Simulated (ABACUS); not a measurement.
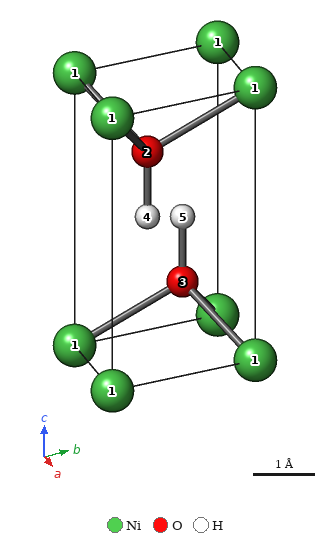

Figure 1. The structure (ball-and-stick view of the cell of the calculation, seen slightly off an axis; atoms are numbered from 1 in the order of the input). An atom can appear more than once, as a periodic image. Near neighbours in the periodic cell (some may lie outside the picture): Ni has 6 O at 2.06 Å; O has 1 H at 1.10 Å and 3 Ni at 2.06 Å; H has 1 O at 1.10 Å.

**Band-structure run, with input and output: NiH$_{2}$O$_{2}$ (part 1 of 2)**

The run: band-structure run of NiH$_{2}$O$_{2}$ (5 atoms in the cell). Method and program: Kohn-Sham DFT of a periodic cell, PBEsol, PseudoDojo NC SR 0.4 PBEsol stringent, spin-polarised (ABACUS 3.10.1).

The structure derives from an entry of the Crystallography Open Database. It belongs to a series of runs on one base structure; here: bands on the converged density.

**Input**
```
INPUT_PARAMETERS
suffix              NiH2O2
calculation         nscf
basis_type          pw
pseudo_dir          ./
symmetry            -1
dft_functional      pbesol
ecutwfc             105.0
pseudo_rcut         7
nspin               2
nbands              27
ks_solver           dav
smearing_method     fd
smearing_sigma      0.00367493
scf_thr             1e-08
scf_nmax            100
mixing_type         broyden
mixing_beta         0.4
init_chg            file
pw_diag_thr         1e-07
out_band            1
kpar                4
```

**File STRU**
```
ATOMIC_SPECIES
Ni 58.6934 Ni.upf
O 15.9990 O.upf
H 1.0080 H.upf

LATTICE_CONSTANT
1.8897261246

LATTICE_VECTORS
3.1268000000 0.0000000000 0.0000000000
-1.5634000000 2.7078882326 0.0000000000
0.0000000000 0.0000000000 4.6060000000

ATOMIC_POSITIONS
Direct

Ni
0.0
1
0.0000000000 0.0000000000 0.0000000000 1 1 1 mag 1

O
0.0
2
0.6666666667 0.3333333333 0.7847000000 1 1 1 mag 0
0.3333333333 0.6666666667 0.2153000000 1 1 1 mag 0

H
0.0
2
0.6666666667 0.3333333333 0.5463000000 1 1 1 mag 0
0.3333333333 0.6666666667 0.4537000000 1 1 1 mag 0
```

**File KPT**
```
K_POINTS
12
Line
0.00000000 0.00000000 0.00000000 6 // G
0.50000000 0.00000000 0.00000000 6 // M
0.33333333 0.33333333 0.00000000 6 // K
0.00000000 0.00000000 0.00000000 6 // G
0.00000000 0.00000000 0.50000000 6 // A
0.50000000 0.00000000 0.50000000 6 // L
0.33333333 0.33333333 0.50000000 6 // H
0.00000000 0.00000000 0.50000000 1 // A
0.50000000 0.00000000 0.50000000 6 // L
0.50000000 0.00000000 0.00000000 1 // M
0.33333333 0.33333333 0.00000000 6 // K
0.33333333 0.33333333 0.50000000 1 // H
```

Machine: 4 threads of Intel Xeon (Granite Rapids), 32 GiB of memory available, shared host.

Command:
```bash
OMP_NUM_THREADS=1 mpirun -np 4 abacus > log
```

**Log**
```
ABACUS v3.10.1

               Atomic-orbital Based Ab-initio Computation at UStc

 ------------------------------------------------------------------------------------

 READING GENERAL INFORMATION
                           global_out_dir = OUT.NiH2O2/
                           global_in_card = INPUT
                               pseudo_dir = ./
                              orbital_dir =
                                    DSIZE = 4
                                    GSIZE = 1

 READING UNITCELL INFORMATION
                                    ntype = 3
                  lattice constant (Bohr) = 1.88973
              lattice constant (Angstrom) = 1

 READING ATOM TYPE 1
                               atom label = Ni
                      L=0, number of zeta = 1
                      L=1, number of zeta = 1
                      L=2, number of zeta = 1
             number of atom for this type = 1
               magnetization of element 1 = 1

 READING ATOM TYPE 2
                               atom label = O
                      L=0, number of zeta = 1
                      L=1, number of zeta = 1
                      L=2, number of zeta = 1
             number of atom for this type = 2
               magnetization of element 2 = 0

 READING ATOM TYPE 3
                               atom label = H
                      L=0, number of zeta = 1
                      L=1, number of zeta = 1
                      L=2, number of zeta = 1
             number of atom for this type = 2
               magnetization of element 3 = 0

                        TOTAL ATOM NUMBER = 5
DIRECT COORDINATES
    atom                   x                   y                   z     mag                  vx                  vy                  vz
taud_Ni1            0.0000000000        0.0000000000        0.0000000000  1.0000        0.0000000000        0.0000000000        0.0000000000
taud_O1            0.6666666667        0.3333333333        0.7847000000  0.0000        0.0000000000        0.0000000000        0.0000000000
taud_O2            0.3333333333        0.6666666667        0.2153000000  0.0000        0.0000000000        0.0000000000        0.0000000000
taud_H1            0.6666666667        0.3333333333        0.5463000000  0.0000        0.0000000000        0.0000000000        0.0000000000
taud_H2            0.3333333333        0.6666666667        0.4537000000  0.0000        0.0000000000        0.0000000000        0.0000000000

                          Volume (Bohr^3) = 263.179
                             Volume (A^3) = 38.9991

 Lattice vectors: (Cartesian coordinate: in unit of a_0)
              +3.1268                  +0                  +0
              -1.5634            +2.70789                  +0
                   +0                  +0              +4.606
 Reciprocal vectors: (Cartesian coordinate: in unit of 2 pi/a_0)
            +0.319816           +0.184646                  -0
                   -0           +0.369291                  -0
                   +0                  -0           +0.217108
 The esolver type has been set to : ksdft_pw

                PAO radial cut off (Bohr) = 7

 Read in pseudopotential file is Ni.upf
                     pseudopotential type = NC
          exchange-correlation functional = PBESOL
                 nonlocal core correction = 1
                        valence electrons = 18
                                     lmax = 2
                           number of zeta = 4
                     number of projectors = 6
                           L of projector = 0
                           L of projector = 0
                           L of projector = 1
                           L of projector = 1
                           L of projector = 2
                           L of projector = 2
                PAO radial cut off (Bohr) = 7

 Read in pseudopotential file is O.upf
                     pseudopotential type = NC
          exchange-correlation functional = PBESOL
                 nonlocal core correction = 1
                        valence electrons = 6
                                     lmax = 2
                           number of zeta = 2
                     number of projectors = 5
                           L of projector = 0
                           L of projector = 0
                           L of projector = 1
                           L of projector = 1
                           L of projector = 2
                PAO radial cut off (Bohr) = 7

 Read in pseudopotential file is H.upf
                     pseudopotential type = NC
          exchange-correlation functional = PBESOL
                 nonlocal core correction = 0
                        valence electrons = 1
                                     lmax = 1
                           number of zeta = 1
                     number of projectors = 3
                           L of projector = 0
                           L of projector = 0
                           L of projector = 1
     initial pseudo atomic orbital number = 20
 The readin total magnetization is 1

 SETUP THE ELECTRONS NUMBER
            electron number of element Ni = 18
      total electron number of element Ni = 18
             electron number of element O = 6
       total electron number of element O = 12
             electron number of element H = 1
       total electron number of element H = 2
            AUTOSET number of electrons:  = 32
                           occupied bands = 16
                                   NBANDS = 27
                                   NLOCAL = 45

%%%%%%%%%%%%%%%%%%%%%%%%%%%%%%%%%%%%%%%%%%%%%%%%%%%%%%%%%%%%%%%%%%%%%%%%%%%%%%%%%%%%%%%%%%%%%%%%%%%%%%%%%%
 Warning: the number of valence electrons in pseudopotential > 10 for Ni: [Ar] 3d8 4s2
 Pseudopotentials with additional electrons can yield (more) accurate outcomes, but may be less efficient.
 If you're confident that your chosen pseudopotential is appropriate, you can safely ignore this warning.
%%%%%%%%%%%%%%%%%%%%%%%%%%%%%%%%%%%%%%%%%%%%%%%%%%%%%%%%%%%%%%%%%%%%%%%%%%%%%%%%%%%%%%%%%%%%%%%%%%%%%%%%%%

 SETUP THE PLANE WAVE BASIS
 energy cutoff for charge/potential (unit:Ry) = 420
            fft grid for charge/potential = [ 40, 40, 60 ]
                        fft grid division = [ 1, 1, 1 ]
        big fft grid for charge/potential = [ 40, 40, 60 ]
                                     nbxx = 96000
                                     nrxx = 96000

 SETUP PLANE WAVES FOR CHARGE/POTENTIAL
                    number of plane waves = 38283
                         number of sticks = 1015

 PARALLEL PW FOR CHARGE/POTENTIAL
     PROC   COLUMNS(POT)             PW
        1           1015          38283
 --------------- sum -------------------
        1           1015          38283
                            number of |g| = 1787
                                  max |g| = 37.9894
                                  min |g| = 0

----------- Double Check Mixing Parameters Begin ------------
mixing_type: broyden
mixing_beta: 0.4
mixing_gg0: 1
mixing_gg0_min: 0.1
mixing_beta_mag: 1.6
mixing_gg0_mag: 0
mixing_ndim: 8
----------- Double Check Mixing Parameters End ------------

 SETUP K-POINTS
                                    nspin = 2
                                   nkstot = 57
K-POINTS DIRECT COORDINATES
 KPOINTS    DIRECT_X    DIRECT_Y    DIRECT_Z  WEIGHT
       1  0.00000000  0.00000000  0.00000000  1.0000
       2  0.08333333  0.00000000  0.00000000  1.0000
       3  0.16666667  0.00000000  0.00000000  1.0000
       4  0.25000000  0.00000000  0.00000000  1.0000
       5  0.33333333  0.00000000  0.00000000  1.0000
       6  0.41666667  0.00000000  0.00000000  1.0000
       7  0.50000000  0.00000000  0.00000000  1.0000
       8  0.47222222  0.05555555  0.00000000  1.0000
       9  0.44444444  0.11111111  0.00000000  1.0000
      10  0.41666666  0.16666666  0.00000000  1.0000
      11  0.38888889  0.22222222  0.00000000  1.0000
      12  0.36111111  0.27777778  0.00000000  1.0000
      13  0.33333333  0.33333333  0.00000000  1.0000
      14  0.27777778  0.27777778  0.00000000  1.0000
      15  0.22222222  0.22222222  0.00000000  1.0000
      16  0.16666666  0.16666666  0.00000000  1.0000
      17  0.11111111  0.11111111  0.00000000  1.0000
      18  0.05555555  0.05555555  0.00000000  1.0000
      19  0.00000000  0.00000000  0.00000000  1.0000
      20  0.00000000  0.00000000  0.08333333  1.0000
      21  0.00000000  0.00000000  0.16666667  1.0000
      22  0.00000000  0.00000000  0.25000000  1.0000
      23  0.00000000  0.00000000  0.33333333  1.0000
      24  0.00000000  0.00000000  0.41666667  1.0000
      25  0.00000000  0.00000000  0.50000000  1.0000
      26  0.08333333  0.00000000  0.50000000  1.0000
      27  0.16666667  0.00000000  0.50000000  1.0000
      28  0.25000000  0.00000000  0.50000000  1.0000
      29  0.33333333  0.00000000  0.50000000  1.0000
      30  0.41666667  0.00000000  0.50000000  1.0000
[... 27 further k points ...]

           k-point number in this process = 15
       minimum distributed K point number = 14
                             nks(nspin=2) = 30
                          nkstot(nspin=2) = 114

[... K-POINTS CARTESIAN COORDINATES: 30 rows ...]

[... K-POINTS DIRECT COORDINATES: 30 rows ...]

 SETUP PLANE WAVES FOR WAVE FUNCTIONS
     energy cutoff for wavefunc (unit:Ry) = 105
              fft grid for wave functions = [ 40, 40, 60 ]
                    number of plane waves = 5881
                         number of sticks = 295

 PARALLEL PW FOR WAVE FUNCTIONS
     PROC   COLUMNS(POT)             PW
        1            295           5881
 --------------- sum -------------------
        1            295           5881

 SETUP NONLOCAL PSEUDOPOTENTIALS IN PLANE WAVE BASIS
 Ni non-local projectors:
 projector 1 L=0
 projector 2 L=0
 projector 3 L=1
 projector 4 L=1
 projector 5 L=2
 projector 6 L=2
 O non-local projectors:
 projector 1 L=0
 projector 2 L=0
 projector 3 L=1
 projector 4 L=1
 projector 5 L=2
 H non-local projectors:
 projector 1 L=0
 projector 2 L=0
 projector 3 L=1
      TOTAL NUMBER OF NONLOCAL PROJECTORS = 54

 Init Non-Local PseudoPotential table :
 Init Non-Local-Pseudopotential done.

                                     npwx = 4793

 Make real space PAO into reciprocal space.
       max mesh points in Pseudopotential = 701
     dq(describe PAO in reciprocal space) = 0.01
                                    max q = 1234

 number of pseudo atomic orbitals for Ni is 4
WARNING: norm of atomic wavefunction # 3 of atomic type Ni is 0.999993, renormalized
WARNING: norm of atomic wavefunction # 4 of atomic type Ni is 0.997817, renormalized

 number of pseudo atomic orbitals for O is 2
WARNING: norm of atomic wavefunction # 2 of atomic type O is 0.999978, renormalized

 number of pseudo atomic orbitals for H is 1
WARNING: norm of atomic wavefunction # 1 of atomic type H is 0.999699, renormalized

 -------------------------------------------
 NONSELF-CONSISTENT
```
